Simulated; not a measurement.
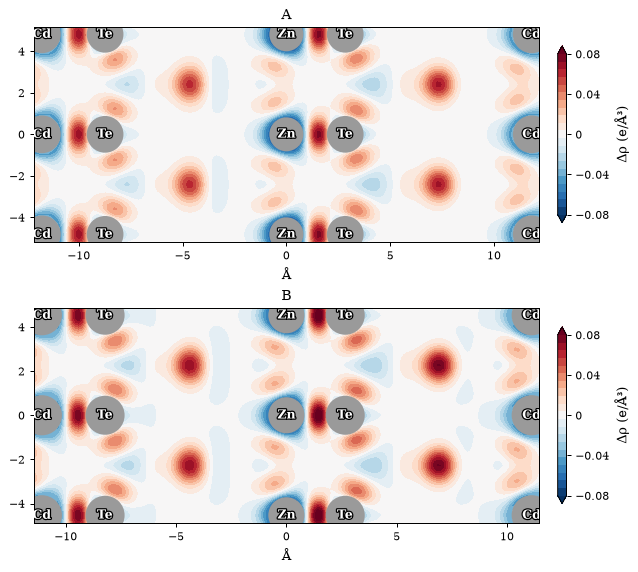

ZnCdTe$_{2}$: deformation density on the (11̄0) plane of the conventional cell at two volumes, with the same fractional coordinates and one colour scale. Grey discs cover the cores.

Space group R3m. The cell comes from a database of computed structures, not from a measurement.

Method: DFT r2SCAN, scalar-relativistic, plane waves, PAW.

Q: How do the two volumes compare, and how does the bonding charge respond?

A: A is the larger cell: A has 120 % of the volume of B.
From B to A, Te–Zn goes from 2.67 to 2.83 Å, and Δρ at its midpoint from +0.09 to +0.07 e/Å³.
From B to A, Cd–Te goes from 2.82 to 3.00 Å, and Δρ at its midpoint from +0.07 to +0.06 e/Å³.
The pressure is −1.3 GPa in B and −5.8 GPa in A.
Bader charges in B: Zn +0.63, Cd +0.60 and Te −0.62 e; in A: Zn +0.65, Cd +0.66 and Te −0.65 e.
The rearranged charge is 0.21 e an atom in B and 0.23 e in A.

Run times: of two timed runs behind this (inputs of 4 atoms), the shorter took 2.2 min of wall time and the longer 2.4 min, on one thread of Arm Neoverse V2. The hosts were shared, and the program was a development build.
